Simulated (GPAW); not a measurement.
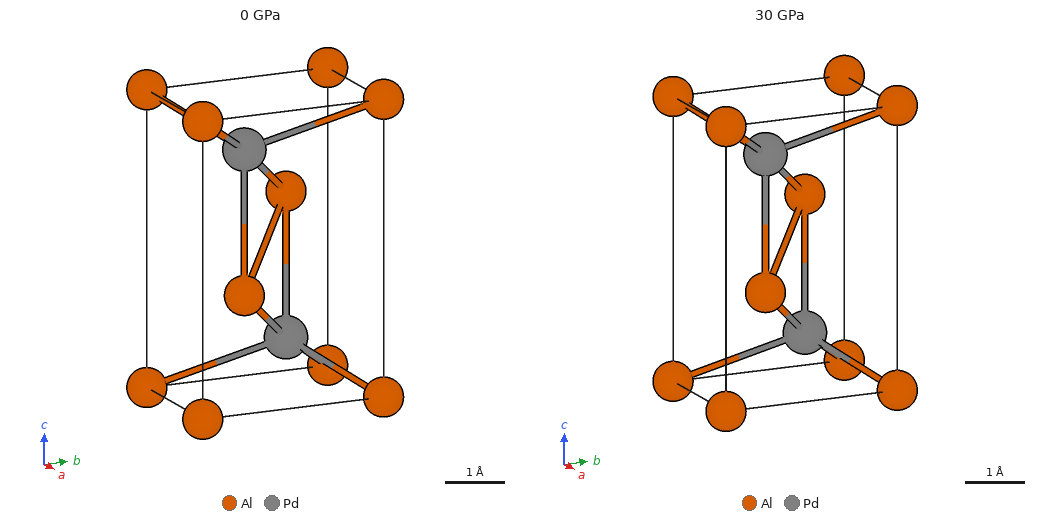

Al3Pd2, space group P-3m1 (No. 164), relaxed (cell and atoms) under a series of hydrostatic pressures; the conventional cell is drawn at the lowest and the highest, to one scale (sticks follow a distance rule). The start was a structure listed in the Materials Project. It needn't be the stable form of this composition.

Alike in all runs: GPAW 26.7.0; functional PBEsol; potentials PAW data sets generated in the run's folder for this functional; cutoff 600 eV; k mesh 5 × 5 × 4 on the run's cell of 5 atoms; occupations fermi-dirac, width 0.05 eV; no spin polarisation; no spin-orbit coupling.

```tsv
pressure (GPa)	volume (Å³/atom)	a (Å)	c (Å)
0.0	15.838	4.223	5.126
2.1	15.606	4.201	5.105
5.1	?	?	?
10.0	14.880	4.129	5.040
20.0	14.168	4.060	4.964
30.0	13.601	4.002	4.904
```

> What equation of state do the given rows imply, and what volume does it predict for the missing row?

The fit gives V0 = 15.84 Å³/atom, B0 = 140 GPa and B0′ = 4.5, which puts the volume at 5.1 GPa at 15.31 Å³/atom. The run gave volume 15.307 Å³/atom; a 4.172 Å; c 5.079 Å.

> Which axis yields most up to 30 GPa?

The a axis: a −5.3 %, c −4.3 %, against −14.1 % in volume.

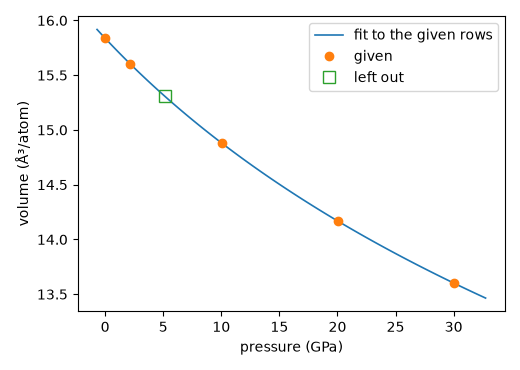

Volume against pressure, with the fit. The structure was kept in its own symmetry, so a change to another phase within this range wouldn't be seen.

Caveat: later steps reuse the first step's grids.

Cost: 6 timed runs behind this (PBEsol cell relaxation; inputs of 5 atoms) took 3 to 3.9 min of wall time each (median 3.4 min), on one thread of Arm Neoverse V2. The hosts were shared with other jobs, which can slow a run.
